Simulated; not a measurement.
# Geometry relaxation, with input and output: B8P8C (part 2 of 4)

Continued. System: B8P8C (slab, 17 atoms in the cell). Method: DFT PBEsol, scalar-relativistic, plane waves, PAW, spin-polarised; cutoff 420 eV, 9×5×1 k-mesh, Gaussian smearing of 0.05 eV, collinear spins. The structure derives from a Materials Project entry. The input holds or restrains some coordinates. It belongs to a series of runs on one base structure; here: C put at a top P site.

Geometry of the input (Å; fractional positions):
```
3.1793  0.0000  0.0000
-1.5896  5.9498  0.0000
0.0000  0.0000  27.6423
B  0.8747  0.7495  0.3075
B  0.1426  0.2852  0.3222
P  0.7277  0.4555  0.3405
P  0.9956  0.9912  0.3552
B  0.4818  0.9636  0.3958
B  0.7497  0.4993  0.4105
P  0.3348  0.6696  0.4288
P  0.6027  0.2053  0.4435
B  0.0887  0.1774  0.4839
B  0.3559  0.7119  0.4990
P  0.9424  0.8847  0.5164
P  0.2098  0.4199  0.5317
B  0.6954  0.3910  0.5722
B  0.9571  0.9141  0.5883
P  0.5440  0.0881  0.5987
P  0.8127  0.6253  0.6224
C  0.8127  0.6253  0.6890
```

### Output, continued
```
SCF iter   1: F=—  HF=-7382.369619 eV  |F-HF|=—  |Δ(HF+E_count)|=         —  Δρ=4.84e-3 (↑4.84e-3 ↓4.73e-3)  dr2=1.86e0  dr2_m=4.48e-2  M=0.928 μB ∫|m|=2.946 μB  β_m=1.20  ethr=2.57e-3  p=-0.174 e·Å  D=-6.01e-2 V/Å  ΔV_dip=1.66 eV  dr2_dipole=1.00e0  V_vac-E_F(+/−)=6.98/5.32 eV  ⟨swp⟩=1.2  Hψ=8912  notcnv=0  defer=528
efield: sawtooth ramp at fractional position 0.9782 (handed on by an earlier solve), width 0.0400; the density the first Hamiltonian is built on has a dipole p = -0.174 e·Å; the dipole correction subtracts the counter field D = -6.01e-2 V/Å, which shifts the + side's vacuum level by +1.66 eV against the − side's; the planar-averaged density in the ramp window peaks in size at 1.4e-7 e/Å³
preconditioner: auto → LDOS  [metal: Δε(μ)=0.024 eV  Ē_g=9.899 eV  σ=0.050 eV  W_gap=0.27  n_scr=46 (ndim 8)  ℏωp=13.4 eV  f_vac=0.539  D(μ)=5.17/eV (n_scr^D=24)]
spin=Collinear: LDOS preconditioning applied to the charge; magnetization (m = ρ↑ − ρ↓) channel mixes plain (no charge-response kernel on spin).
SCF iter   2: F=—  HF=-7382.395012 eV  |F-HF|=—  |Δ(HF+E_count)|=   2.54e-2  Δρ=3.12e-3 (↑3.12e-3 ↓2.75e-3)  dr2=1.81e0  dr2_m=1.92e-3  M=0.934 μB ∫|m|=2.913 μB  β_m=0.36  ethr=2.57e-3  p=-0.185 e·Å  D=-6.39e-2 V/Å  ΔV_dip=1.77 eV  dr2_dipole=9.79e-1  V_vac-E_F(+/−)=7.01/5.24 eV  ⟨swp⟩=1.9  Hψ=2047  notcnv=0  defer=528
density mixer auto → msr1: a metal under ldos (density of states about μ 0.71 of a free-electron gas's, 46 screened modes)
SCF iter   3: F=—  HF=-7382.366863 eV  |F-HF|=—  |Δ(HF+E_count)|=   2.81e-2  Δρ=1.96e-3 (↑1.92e-3 ↓1.96e-3)  dr2=8.07e-1  dr2_m=1.60e-3  M=1.007 μB ∫|m|=2.951 μB  β_m=0.66  ethr=2.57e-3  p=-0.197 e·Å  D=-6.82e-2 V/Å  ΔV_dip=1.88 eV  dr2_dipole=4.29e-1  V_vac-E_F(+/−)=7.08/5.19 eV  ⟨swp⟩=1.0  Hψ=2057  notcnv=0  defer=528
SCF iter   4: F=—  HF=-7382.365276 eV  |F-HF|=—  |Δ(HF+E_count)|=   1.59e-3  Δρ=2.92e-3 (↑2.92e-3 ↓8.35e-4)  dr2=1.68e-1  dr2_m=1.40e-2  M=1.025 μB ∫|m|=2.907 μB  β_m=0.83  ethr=1.19e-3  p=-0.212 e·Å  D=-7.33e-2 V/Å  ΔV_dip=2.03 eV  dr2_dipole=7.17e-2  V_vac-E_F(+/−)=7.15/5.13 eV  ⟨swp⟩=2.1  Hψ=2690  notcnv=0  defer=534
SCF iter   5: F=—  HF=-7382.368350 eV  |F-HF|=—  |Δ(HF+E_count)|=   3.07e-3  Δρ=2.75e-3 (↑2.75e-3 ↓5.06e-4)  dr2=3.78e-1  dr2_m=7.58e-3  M=1.018 μB ∫|m|=2.888 μB  β_m=0.86  ethr=2.47e-4  p=-0.209 e·Å  D=-7.24e-2 V/Å  ΔV_dip=2.00 eV  dr2_dipole=2.01e-1  V_vac-E_F(+/−)=7.14/5.14 eV  ⟨swp⟩=2.5  Hψ=3502  notcnv=0  defer=554  recentre
SCF iter   6: F=—  HF=-7382.360963 eV  |F-HF|=—  |Δ(HF+E_count)|=   7.39e-3  Δρ=1.13e-3 (↑1.13e-3 ↓6.93e-4)  dr2=4.21e-2  dr2_m=2.74e-3  M=1.065 μB ∫|m|=2.949 μB  β_m=0.73  ethr=2.47e-4  p=-0.191 e·Å  D=-6.59e-2 V/Å  ΔV_dip=1.82 eV  dr2_dipole=2.08e-2  V_vac-E_F(+/−)=7.03/5.21 eV  ⟨swp⟩=2.1  Hψ=2107  notcnv=0  defer=554
SCF iter   7: F=—  HF=-7382.361694 eV  |F-HF|=—  |Δ(HF+E_count)|=   7.31e-4  Δρ=6.44e-4 (↑6.44e-4 ↓3.26e-4)  dr2=1.35e-2  dr2_m=8.97e-4  M=1.076 μB ∫|m|=2.951 μB  β_m=0.86  ethr=6.19e-5  p=-0.194 e·Å  D=-6.72e-2 V/Å  ΔV_dip=1.86 eV  dr2_dipole=7.11e-3  V_vac-E_F(+/−)=7.06/5.20 eV  ⟨swp⟩=1.6  Hψ=2551  notcnv=0  defer=552
SCF iter   8: F=—  HF=-7382.362216 eV  |F-HF|=—  |Δ(HF+E_count)|=   5.21e-4  Δρ=4.19e-4 (↑4.19e-4 ↓1.39e-4)  dr2=3.74e-3  dr2_m=2.78e-4  M=1.083 μB ∫|m|=2.949 μB  β_m=0.91  ethr=1.99e-5  p=-0.197 e·Å  D=-6.80e-2 V/Å  ΔV_dip=1.88 eV  dr2_dipole=9.19e-4  V_vac-E_F(+/−)=7.08/5.20 eV  ⟨swp⟩=1.5  Hψ=2044  notcnv=0  defer=552
SCF iter   9: F=—  HF=-7382.362272 eV  |F-HF|=—  |Δ(HF+E_count)|=   5.60e-5  Δρ=1.23e-4 (↑1.23e-4 ↓7.45e-5)  dr2=3.47e-4  dr2_m=1.28e-5  M=1.076 μB ∫|m|=2.939 μB  β_m=0.96  ethr=5.49e-6  p=-0.198 e·Å  D=-6.86e-2 V/Å  ΔV_dip=1.90 eV  dr2_dipole=1.31e-6  V_vac-E_F(+/−)=7.10/5.20 eV  ⟨swp⟩=1.8  Hψ=2286  notcnv=0  defer=552
SCF iter  10: F=-7382.362247 eV  HF=-7382.362300 eV  |F-HF|=5.34e-5  |Δ(HF+E_count)|=   2.83e-5  Δρ=4.40e-5 (↑3.47e-5 ↓4.40e-5)  dr2=6.90e-5  dr2_m=1.52e-6  M=1.071 μB ∫|m|=2.932 μB  ethr=1.47e-7  p=-0.198 e·Å  D=-6.87e-2 V/Å  ΔV_dip=1.90 eV  dr2_dipole=2.26e-6  V_vac-E_F(+/−)=7.10/5.20 eV  ⟨swp⟩=23.7  Hψ=29675  notcnv=0
SCF 2 converged in 10 iterations: F = -7382.362247 eV  dr2 = 6.90e-5
[... from here on the iterations of each SCF are left out, up to the last one ...]
relax step   2: F+E_penalty+E_count = -7382.36224652 eV  Δ(F+E_penalty+E_count) = -2.183e-1 eV  max|allowed force component| = 1.232e0 eV/Å  Δτ_max = 0.1448 Å  (10 SCF iters, dr2 threshold 1.00e-4 eV, accepted)
[... from here on the SCF iterations and repeated set-up lines of each step are left out, up to the last step ...]
SCF 3 converged in 12 iterations: F = -7382.437177 eV  dr2 = 1.82e-5
relax step   3: F+E_penalty+E_count = -7382.43717684 eV  Δ(F+E_penalty+E_count) = -7.493e-2 eV  max|allowed force component| = 3.229e-1 eV/Å  Δτ_max = 0.1526 Å  (12 SCF iters, dr2 threshold 9.48e-5 eV, accepted)
SCF 4 converged in 12 iterations: F = -7382.461420 eV  dr2 = 2.82e-7
relax step   4: F+E_penalty+E_count = -7382.46142023 eV  Δ(F+E_penalty+E_count) = -2.424e-2 eV  max|allowed force component| = 1.738e-1 eV/Å  Δτ_max = 0.2000 Å  (12 SCF iters, dr2 threshold 7.16e-6 eV, accepted)
SCF 5 converged in 13 iterations: F = -7382.508503 eV  dr2 = 7.15e-8
relax step   5: F+E_penalty+E_count = -7382.50850312 eV  Δ(F+E_penalty+E_count) = -4.708e-2 eV  max|allowed force component| = 3.264e-1 eV/Å  Δτ_max = 0.1969 Å  (13 SCF iters, dr2 threshold 2.08e-6 eV, accepted)
SCF 6 converged in 12 iterations: F = -7382.589679 eV  dr2 = 2.29e-6
relax step   6: F+E_penalty+E_count = -7382.58967892 eV  Δ(F+E_penalty+E_count) = -8.118e-2 eV  max|allowed force component| = 3.922e-1 eV/Å  Δτ_max = 0.1974 Å  (12 SCF iters, dr2 threshold 3.09e-5 eV, accepted)
SCF 7 converged in 12 iterations: F = -7382.743723 eV  dr2 = 7.54e-6
relax step   7: F+E_penalty+E_count = -7382.74372303 eV  Δ(F+E_penalty+E_count) = -1.540e-1 eV  max|allowed force component| = 7.665e-1 eV/Å  Δτ_max = 0.1950 Å  (12 SCF iters, dr2 threshold 1.00e-4 eV, accepted)
SCF 8 converged in 11 iterations: F = -7383.072250 eV  dr2 = 1.16e-5
relax step   8: F+E_penalty+E_count = -7383.07225036 eV  Δ(F+E_penalty+E_count) = -3.285e-1 eV  max|allowed force component| = 1.396e0 eV/Å  Δτ_max = 0.1949 Å  (11 SCF iters, dr2 threshold 1.00e-4 eV, accepted)
SCF 9 converged in 10 iterations: F = -7383.667049 eV  dr2 = 2.13e-5
relax step   9: F+E_penalty+E_count = -7383.66704943 eV  Δ(F+E_penalty+E_count) = -5.948e-1 eV  max|allowed force component| = 1.995e0 eV/Å  Δτ_max = 0.1949 Å  (10 SCF iters, dr2 threshold 1.00e-4 eV, accepted)
SCF 10 converged in 10 iterations: F = -7384.303779 eV  dr2 = 8.37e-6
relax step  10: F+E_penalty+E_count = -7384.30377891 eV  Δ(F+E_penalty+E_count) = -6.367e-1 eV  max|allowed force component| = 1.605e0 eV/Å  Δτ_max = 0.1948 Å  (10 SCF iters, dr2 threshold 1.00e-4 eV, accepted)
SCF 11 converged in 9 iterations: F = -7384.569621 eV  dr2 = 1.11e-5
relax step  11: F+E_penalty+E_count = -7384.56962146 eV  Δ(F+E_penalty+E_count) = -2.658e-1 eV  max|allowed force component| = 8.208e-1 eV/Å  Δτ_max = 0.1948 Å  (9 SCF iters, dr2 threshold 1.00e-4 eV, accepted)
SCF 12 converged in 10 iterations: F = -7384.684950 eV  dr2 = 3.24e-6
relax step  12: F+E_penalty+E_count = -7384.68495017 eV  Δ(F+E_penalty+E_count) = -1.153e-1 eV  max|allowed force component| = 2.808e-1 eV/Å  Δτ_max = 0.2000 Å  (10 SCF iters, dr2 threshold 1.00e-4 eV, accepted)
SCF 13 converged in 10 iterations: F = -7384.702879 eV  dr2 = 3.38e-6
relax step  13: F+E_penalty+E_count = -7384.70287862 eV  Δ(F+E_penalty+E_count) = -1.793e-2 eV  max|allowed force component| = 3.363e-2 eV/Å  Δτ_max = 0.1108 Å  (10 SCF iters, dr2 threshold 9.23e-6 eV, accepted)
SCF iter   1: F=—  HF=-7384.703031 eV  |F-HF|=—  |Δ(HF+E_count)|=         —  Δρ=3.25e-4 (↑1.84e-4 ↓3.25e-4)  dr2=7.05e-4  dr2_m=1.20e-4  M=0.629 μB ∫|m|=2.489 μB  β_m=1.20  ethr=6.30e-6  p=-0.099 e·Å  D=-3.44e-2 V/Å  ΔV_dip=0.95 eV  dr2_dipole=1.77e-5  V_vac-E_F(+/−)=6.16/5.21 eV  ⟨swp⟩=2.8  Hψ=5033  notcnv=0  defer=518
efield: sawtooth ramp at fractional position 0.9782 (handed on by an earlier solve), width 0.0400; the density the first Hamiltonian is built on has a dipole p = -0.099 e·Å; the dipole correction subtracts the counter field D = -3.44e-2 V/Å, which shifts the + side's vacuum level by +0.95 eV against the − side's; the planar-averaged density in the ramp window peaks in size at 1.2e-7 e/Å³
preconditioner: auto → LDOS  [metal: Δε(μ)=0.061 eV  Ē_g=10.159 eV  σ=0.050 eV  W_gap=0.46  n_scr=46 (ndim 8)  ℏωp=13.4 eV  f_vac=0.557  D(μ)=3.72/eV (n_scr^D=14)]
spin=Collinear: LDOS preconditioning applied to the charge; magnetization (m = ρ↑ − ρ↓) channel mixes plain (no charge-response kernel on spin).
SCF iter   2: F=—  HF=-7384.703076 eV  |F-HF|=—  |Δ(HF+E_count)|=   4.49e-5  Δρ=1.67e-4 (↑1.29e-4 ↓1.67e-4)  dr2=4.34e-4  dr2_m=8.27e-6  M=0.626 μB ∫|m|=2.486 μB  β_m=0.39  ethr=1.04e-6  p=-0.099 e·Å  D=-3.43e-2 V/Å  ΔV_dip=0.95 eV  dr2_dipole=7.76e-5  V_vac-E_F(+/−)=6.16/5.21 eV  ⟨swp⟩=2.1  Hψ=3957  notcnv=0  defer=523
density mixer auto → msr1: a metal under ldos (density of states about μ 0.73 of a free-electron gas's, 46 screened modes)
SCF iter   3: F=—  HF=-7384.703020 eV  |F-HF|=—  |Δ(HF+E_count)|=   5.64e-5  Δρ=8.87e-5 (↑7.27e-5 ↓8.87e-5)  dr2=1.63e-4  dr2_m=4.49e-6  M=0.626 μB ∫|m|=2.485 μB  β_m=0.58  ethr=6.38e-7  p=-0.099 e·Å  D=-3.43e-2 V/Å  ΔV_dip=0.95 eV  dr2_dipole=4.72e-5  V_vac-E_F(+/−)=6.15/5.21 eV  ⟨swp⟩=1.5  Hψ=2089  notcnv=0  defer=523
SCF iter   4: F=—  HF=-7384.703020 eV  |F-HF|=—  |Δ(HF+E_count)|=   6.16e-7  Δρ=4.50e-5 (↑2.30e-5 ↓4.50e-5)  dr2=1.88e-5  dr2_m=1.85e-6  M=0.626 μB ∫|m|=2.485 μB  β_m=0.58  ethr=2.40e-7  p=-0.099 e·Å  D=-3.43e-2 V/Å  ΔV_dip=0.95 eV  dr2_dipole=3.03e-6  V_vac-E_F(+/−)=6.15/5.21 eV  ⟨swp⟩=1.6  Hψ=2045  notcnv=0  defer=523
SCF iter   5: F=—  HF=-7384.703098 eV  |F-HF|=—  |Δ(HF+E_count)|=   7.74e-5  Δρ=1.97e-5 (↑1.04e-5 ↓1.97e-5)  dr2=2.19e-6  dr2_m=8.65e-7  M=0.626 μB ∫|m|=2.485 μB  β_m=0.76  ethr=2.77e-8  p=-0.099 e·Å  D=-3.43e-2 V/Å  ΔV_dip=0.95 eV  dr2_dipole=4.18e-8  V_vac-E_F(+/−)=6.15/5.21 eV  ⟨swp⟩=2.1  Hψ=3332  notcnv=0  defer=523
SCF iter   6: F=—  HF=-7384.703100 eV  |F-HF|=—  |Δ(HF+E_count)|=   2.72e-6  Δρ=1.17e-5 (↑7.35e-6 ↓1.17e-5)  dr2=1.40e-6  dr2_m=3.29e-7  M=0.626 μB ∫|m|=2.484 μB  β_m=0.77  ethr=3.22e-9  p=-0.099 e·Å  D=-3.43e-2 V/Å  ΔV_dip=0.95 eV  dr2_dipole=8.49e-12  V_vac-E_F(+/−)=6.15/5.21 eV  ⟨swp⟩=2.4  Hψ=3429  notcnv=0  defer=523
SCF iter   7: F=—  HF=-7384.703101 eV  |F-HF|=—  |Δ(HF+E_count)|=   8.32e-7  Δρ=6.30e-6 (↑3.89e-6 ↓6.30e-6)  dr2=4.27e-7  dr2_m=8.50e-8  M=0.625 μB ∫|m|=2.484 μB  β_m=0.77  ethr=2.06e-9  p=-0.099 e·Å  D=-3.43e-2 V/Å  ΔV_dip=0.95 eV  dr2_dipole=4.17e-9  V_vac-E_F(+/−)=6.15/5.21 eV  ⟨swp⟩=2.0  Hψ=3412  notcnv=0  defer=523
SCF iter   8: F=—  HF=-7384.703101 eV  |F-HF|=—  |Δ(HF+E_count)|=   1.61e-7  Δρ=2.57e-6 (↑1.96e-6 ↓2.57e-6)  dr2=2.59e-7  dr2_m=1.81e-8  M=0.625 μB ∫|m|=2.483 μB  β_m=0.75  ethr=6.28e-10  p=-0.099 e·Å  D=-3.43e-2 V/Å  ΔV_dip=0.95 eV  dr2_dipole=9.61e-8  V_vac-E_F(+/−)=6.15/5.21 eV  ⟨swp⟩=2.9  Hψ=4020  notcnv=0  defer=523
SCF iter   9: F=—  HF=-7384.703101 eV  |F-HF|=—  |Δ(HF+E_count)|=   3.10e-8  Δρ=1.57e-6 (↑1.37e-6 ↓1.57e-6)  dr2=1.28e-7  dr2_m=8.33e-9  M=0.625 μB ∫|m|=2.483 μB  β_m=0.87  ethr=3.81e-10  p=-0.099 e·Å  D=-3.43e-2 V/Å  ΔV_dip=0.95 eV  dr2_dipole=6.10e-8  V_vac-E_F(+/−)=6.15/5.21 eV  ⟨swp⟩=2.6  Hψ=2994  notcnv=0  defer=523
iter 10 did not close the SCF: its close was put off for a magnetic moment that had not settled (scf_convergence_deferred on its scf_iter line)
SCF iter  10: F=-7384.703101 eV  HF=-7384.703101 eV  |F-HF|=6.82e-8  |Δ(HF+E_count)|=   3.60e-8  Δρ=9.69e-7 (↑9.13e-7 ↓9.69e-7)  dr2=7.05e-8  dr2_m=2.56e-9  M=0.625 μB ∫|m|=2.483 μB  β_m=0.83  ethr=1.47e-10  p=-0.099 e·Å  D=-3.43e-2 V/Å  ΔV_dip=0.95 eV  dr2_dipole=2.38e-8  V_vac-E_F(+/−)=6.15/5.21 eV  ⟨swp⟩=17.2  Hψ=20055  notcnv=0
SCF iter  11: F=-7384.703101 eV  HF=-7384.703101 eV  |F-HF|=1.94e-9  |Δ(HF+E_count)|=   1.28e-8  Δρ=5.26e-7 (↑3.46e-7 ↓5.26e-7)  dr2=5.44e-9  dr2_m=5.32e-10  M=0.625 μB ∫|m|=2.483 μB  ethr=1.04e-10  p=-0.099 e·Å  D=-3.43e-2 V/Å  ΔV_dip=0.95 eV  dr2_dipole=3.52e-10  V_vac-E_F(+/−)=6.15/5.21 eV  ⟨swp⟩=9.3  Hψ=15506  notcnv=0
SCF 14 converged in 11 iterations: F = -7384.703101 eV  dr2 = 5.44e-9
relax step  14: F+E_penalty+E_count = -7384.70310148 eV  Δ(F+E_penalty+E_count) = -2.229e-4 eV  max|allowed force component| = 6.819e-3 eV/Å  Δτ_max = 0.0089 Å  (11 SCF iters, accepted)
```

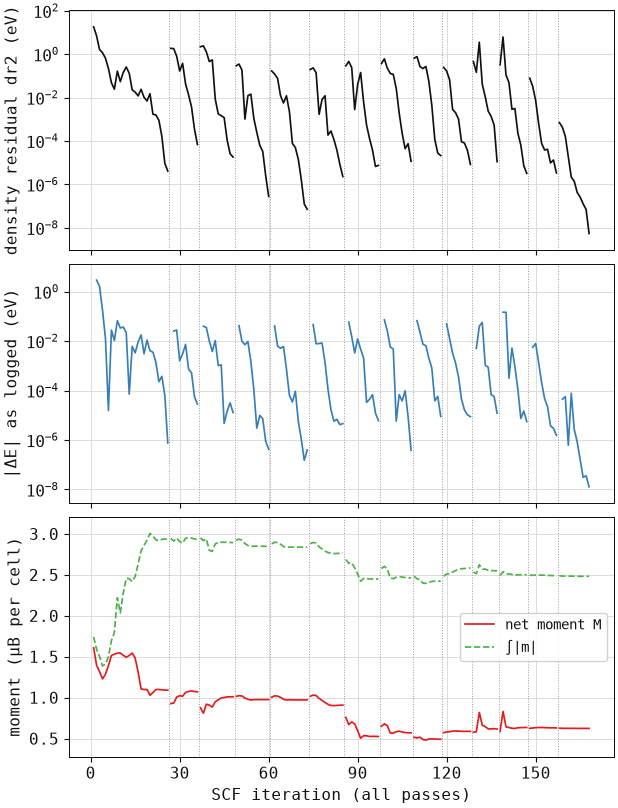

Fig. 1: Convergence of the self-consistent field: density residual dr2, size of the energy change and magnetic moment against the SCF iteration. The dotted lines part the SCF passes of the relaxation: geometry steps, rejected trials and re-solves on a re-selected basis. The 14 passes take 9 to 26 iterations each, 168 in all. The net moment goes from 1.6 to 0.6 μB per cell.

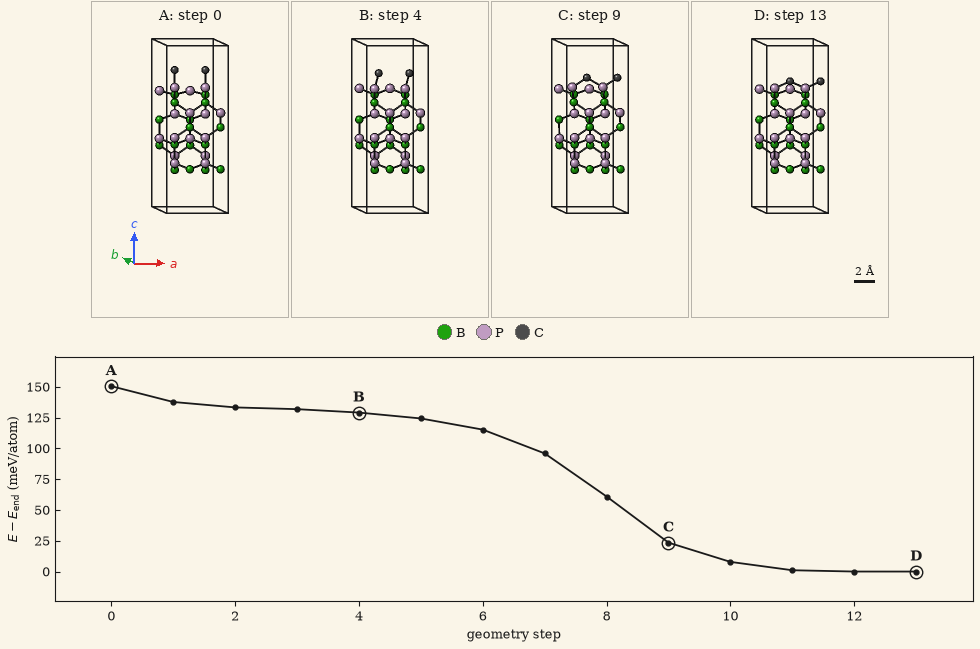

Fig. 2: Frames of the restrained relaxation (ball-and-stick view of the 2 × 1 repeat of the cell, with the vacuum cut short (origin shifted), seen slightly off an axis) above the curves, on which the letters mark them (the first geometry is step 0 here and step 1 in the log).

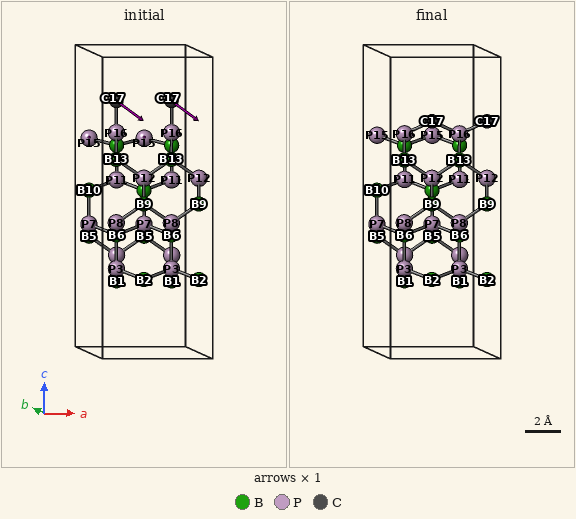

Fig. 3: Before (left) and after (right) the restrained relaxation, at one scale (ball-and-stick view of the 2 × 1 repeat of the cell, with the vacuum cut short (origin shifted), seen slightly off an axis). The pink arrows give the displacements, at true length. Over 13 geometry steps the energy falls by 151 meV per atom. Largest force component left free by the constraints: 2 eV/Å at the start, 0.0068 eV/Å at the end. C17 moves most: 1.97 Å. By element the largest moves are C 1.97 Å, P 0.18 Å, B 0.14 Å. The cell stays as it was. Among the contacts that change: P16–C17 3.673 → 1.769 Å, B13–P16 1.968 → 2.026 Å, P11–B14 1.996 → 1.968 Å, B14–P16 1.960 → 1.981 Å. New near contacts form: P16–C17 (3.67 → 1.77 Å). Among the angles that change: B13–P16–C17 134.9° → 101.7°, B14–P16–C17 118.8° → 106.6°, P11–B14–P15 101.3° → 108.9°. (Atoms are counted from 1 in the order of the input.)

The PBEsol relaxation behind this (17 atoms in its input) took 51 min on 2 threads of Intel Xeon at 2.5 GHz (Skylake/Cascade Lake), with a peak memory of 1.5 GiB. The command was `dft run input.yaml --threads 2 --pin off --max-ram 5120MiB --backend cpu --events-out ev --progress --plain --runs-dir out`. The host was shared, and the program was a development build.
